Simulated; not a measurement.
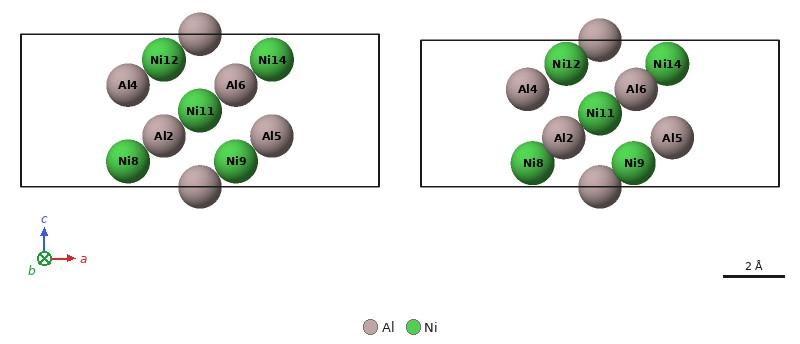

Two geometries of a wire of composition AlNi, drawn at one scale. One is the start of a relaxation, the other its converged end. Style: spheres-only. Shown: the cell of the calculation, with the vacuum cut short, along the b axis.

Computed with an electronic-structure code, DFT PBE, scalar-relativistic, plane waves, PAW. Settings: plane-wave cutoff 420 eV; k-point mesh 1 × 1 × 11; occupations gaussian; smearing width 0.05 eV; no spin polarisation; cell relaxed at fixed a, b, alpha, beta, gamma; force threshold 0.02 eV/Å; at most 45 steps.

**Which geometry has the lower energy?**

The right one is the relaxed one. Case: wire along [1 1 1], 14 atoms a period. Over 3 accepted moves (4 points after the start) the energy falls by 0.817 eV per cell of the calculation. The largest force component goes from 1 to 0.011 eV/Å. The SCF was repeated once at an unchanged geometry on a basis and grid sized afresh for the cell, which shifted the energy by 2.4 meV per cell of the calculation at most. The largest moves relative to the structure's centre, 0.15 Å, are those of Ni atoms. Largest moves by element: Ni 0.15 Å, Al 0.02 Å. Along the periodic axis the drawn cell goes c 5.011 → 4.819 Å (−3.8 %). Some distances before and after: Al–Ni 2.505 → 2.344 Å, Al–Ni 2.505 → 2.402 Å, Al–Ni 2.505 → 2.428 Å. Bond angles that change, for instance: Al–Ni–Al 180.0° → 172.1°, Ni–Al–Ni 180.0° → 172.1°, Ni–Al–Ni 109.5° → 103.0°.

Limits of the set-up: the k-point mesh may be coarse for a cell with partly filled bands.

Timing: the PBE cell relaxation behind this (14 atoms in its input) took 38 s of wall time on 4 threads of Intel Xeon 6975P-C (Granite Rapids), with a peak memory of 2.2 GiB. Launch command: `dft run input.yaml --threads 4 --pin off --max-ram 9216MiB --backend cpu --events-out ev --progress --plain --runs-dir out`. The host was shared, so the time is rough. The program was a development build.
